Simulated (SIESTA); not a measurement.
# A series of single points on Ni₃Pt

System: Ni₃Pt (Pm-3m, 4 atoms in the cell).
Method: Kohn-Sham DFT of a periodic cell, LDA, PseudoDojo 0.4 standard, converted to PSML, spin-polarised (SIESTA 5.4.2).

The 7 runs differ only in the geometry, by an even scaling of the cell at fixed fractional positions. The structure derives from a Materials Project entry.

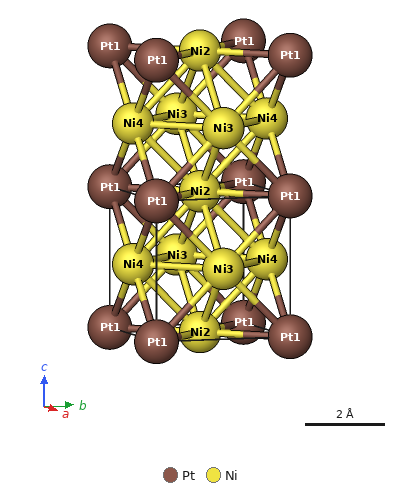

Figure 1. The structure of run 4 (ball-and-stick view of the cell of the calculation, repeated 1 × 1 × 2, seen slightly off an axis; atoms are numbered from 1 in the order of the input).

**Input of run 4**
```
SystemName                      Ni3Pt
SystemLabel                     Ni3Pt
NumberOfSpecies                 2
NumberOfAtoms                   4
%block ChemicalSpeciesLabel
  1  78 Pt
  2  28 Ni
%endblock ChemicalSpeciesLabel

LatticeConstant                 1.0 Ang
%block LatticeVectors
     3.6245667900     0.0000000000     0.0000000000
     0.0000000000     3.6245667900     0.0000000000
     0.0000000000     0.0000000000     3.6245667900
%endblock LatticeVectors
AtomicCoordinatesFormat         Fractional
%block AtomicCoordinatesAndAtomicSpecies
     0.0000000000     0.0000000000     0.0000000000  1  Pt
     0.5000000000     0.5000000000     0.0000000000  2  Ni
     0.0000000000     0.5000000000     0.5000000000  2  Ni
     0.5000000000     0.0000000000     0.5000000000  2  Ni
%endblock AtomicCoordinatesAndAtomicSpecies

%block kgrid.MonkhorstPack
    5   0   0  0.0
    0   5   0  0.0
    0   0   5  0.0
%endblock kgrid.MonkhorstPack
XC.Functional                   LDA
XC.Authors                      PW92
PAO.BasisSize                   DZP
PAO.EnergyShift                 0.003 Ry
Mesh.Cutoff                     800 Ry
Spin                            polarized
%block DM.InitSpin
    1   0.000
    2   1.000
    3   1.000
    4   1.000
%endblock DM.InitSpin
OccupationFunction              FD
ElectronicTemperature           0.05 eV
MaxSCFIterations                200
SCF.MustConverge                false
SCF.Mixer.Method                Pulay
SCF.Mixer.Weight                0.1
SCF.Mixer.History               10
SCF.DM.Tolerance                5.0e-05
SCF.H.Tolerance                 1.0e-03 eV
WriteForces                     true
Charge.Mulliken                 end
%block PAO.Basis
  Pt 5
  n=5 0 2
    2.732 0.000
  n=6 0 2
    7.210 0.000
  n=5 1 2
    3.260 0.000
  n=6 1 1
    7.210
  n=5 2 2
    5.681 0.000
  Ni 5
  n=3 0 2
    2.442 0.000
  n=4 0 2
    7.025 0.000
  n=3 1 2
    2.721 0.000
  n=4 1 1
    7.025
  n=3 2 2
    4.458 0.000
%endblock PAO.Basis
```

Command:
```bash
siesta < Ni3Pt.fdf > Ni3Pt.out 2>&1
```

Lattice vectors (Å) and fractional positions of run 4:
```
   3.624567    0.000000    0.000000
   0.000000    3.624567    0.000000
   0.000000    0.000000    3.624567
Pt  0.000000  0.000000  0.000000
Ni  0.500000  0.500000  0.000000
Ni  0.000000  0.500000  0.500000
Ni  0.500000  0.000000  0.500000
```

Run 5 differs from it as follows:
```diff
-     3.6245667900     0.0000000000     0.0000000000
-     0.0000000000     3.6245667900     0.0000000000
-     0.0000000000     0.0000000000     3.6245667900
+     3.6485712431     0.0000000000     0.0000000000
+     0.0000000000     3.6485712431     0.0000000000
+     0.0000000000     0.0000000000     3.6485712431
```

**Results, with one run withheld**

```csv
run,volume per atom (Å³),"free energy per atom, from the lowest run given (meV)",pressure (GPa)
1,11.190,2.40,4.65
2,11.428,0.00,−1.12
3,11.666,5.65,−6.33
4,11.904,18.52,−10.85
5,12.143,?,?
6,12.381,62.60,−18.50
7,12.619,92.45,−21.64
```

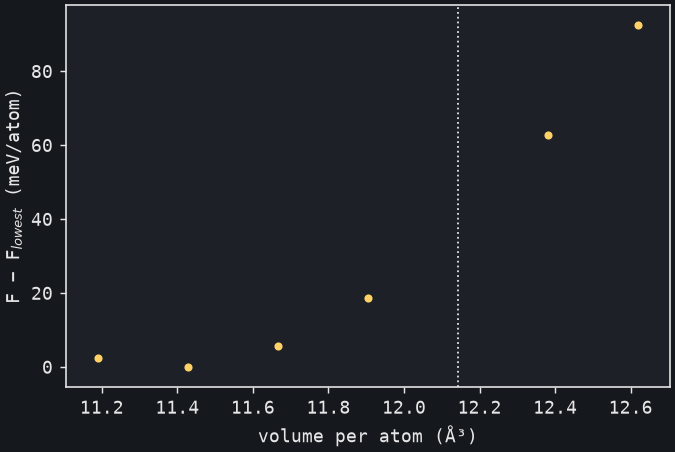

Figure 2. Free energy per atom of the runs given; the dotted line marks run 5.

What should run 5 give?

A cubic polynomial in V^(−2/3) (the Birch–Murnaghan form), fitted to the 6 runs given, misses them by at most 0.02 meV per atom. With x = V^(−2/3) − 0.19243 Å⁻², it reads F = 14.789 − 5656.7 x + 5.2833e+05 x² + 1.0077e+06 x³ (meV per atom). At run 5 it gives 37.77 meV per atom, and the run itself gives 37.70. The slope of the fit gives a pressure −dF/dV of −14.90 GPa there, and the run prints −14.93 GPa. The fit has its minimum at 11.376 Å³ per atom, where V d²F/dV² gives 266 GPa: the bulk modulus at this level, since symmetry fixes the shape and the positions.

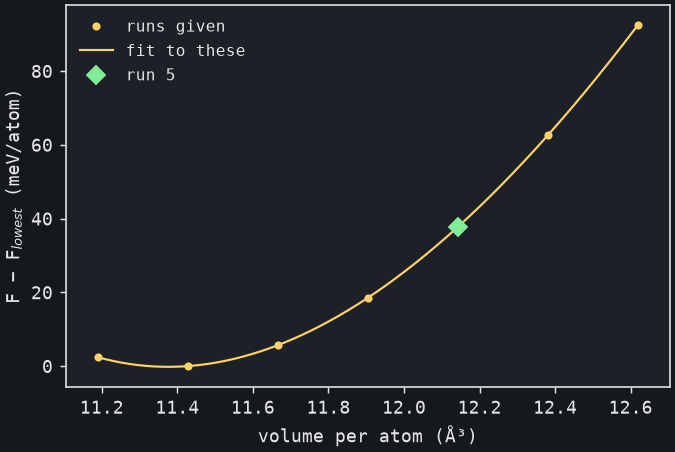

Figure 3. The fit and the withheld run.

**Some lines of the output (run 5)**
```
[...]
outcell: Cell volume (Ang**3)        :     48.5700
stepf: Fermi-Dirac step function
siesta: Etot    =    -17232.660547
siesta: FreeEng =    -17232.706659
        iscf     Eharris(eV)        E_KS(eV)     FreeEng(eV)     dDmax    Ef(eV) dHmax(eV)
siesta: E_KS(eV) =           -17241.8684
siesta: E_KS - E_eggbox =    -17241.8684
siesta: Etot    =    -17241.868384
siesta: FreeEng =    -17241.931266
siesta:         Fermi =      -4.743265
siesta: Cell volume =         48.570044 Ang**3
    Orbital volume contribution        =           3.095022 eV
```

Notes: Points of doubt noted for this run: mulliken charges of long orbitals. Spin–orbit coupling is left out, which matters for Pt. With a small basis of atomic orbitals these values can differ much from converged plane-wave results.

Time and hardware: 7 timed runs behind this (LDA single point; inputs of 4 atoms) needed 3.4 to 4.9 min of wall time each (median 4.3 min), on one thread of AMD EPYC 7R43 (Zen 3). Launch command of the longest: `siesta Ni3Pt.fdf > Ni3Pt.out 2>&1`. The hosts were shared, so the times are rough.
